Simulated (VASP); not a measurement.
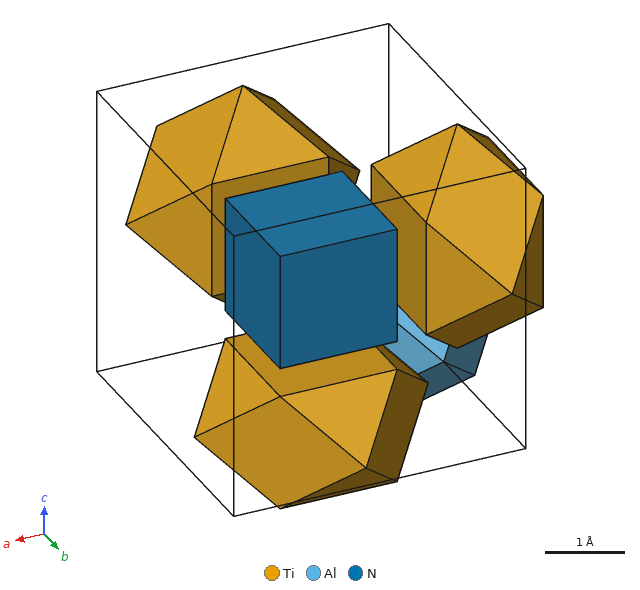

Computed Voronoi cells of the atoms in the unit cell of Ti₃AlN (space group Pm-3m (No. 221), a = 4.117 Å, b = 4.117 Å, c = 4.117 Å, α = 90.00°, β = 90.00°, γ = 90.00°), coloured by the element inside, shrunk a little to part them. Origin: a cell listed in the Materials Project, as set up for an electronic-structure calculation.

| site | Wyckoff | x | y | z |
| --- | --- | --- | --- | --- |
| Ti | 3c | 0.0000 | 0.5000 | 0.5000 |
| Al | 1a | 0.0000 | 0.0000 | 0.0000 |
| N | 1b | 0.5000 | 0.5000 | 0.5000 |

What share of the volume falls to each element, and how large are the cells?

Al: 17.4 Å³ per atom, 25 % of the volume; Ti: 14.5 Å³ per atom, 63 % of the volume; N: 8.7 Å³ per atom, 12 % of the volume. The partition uses no radii, so it reflects positions alone and not ionic sizes.

What shape is the cell of N?

A cube; index ⟨0,6,0,0⟩, 6 faces.

Timing: the PBE single point behind this (5 atoms in its input) took 54 s of wall time on one MPI rank of Intel Xeon Platinum 8488C (Sapphire Rapids). The command was `mpirun -np 1 vasp_std > vasp.out`. The host was shared with other jobs, which can slow a run.
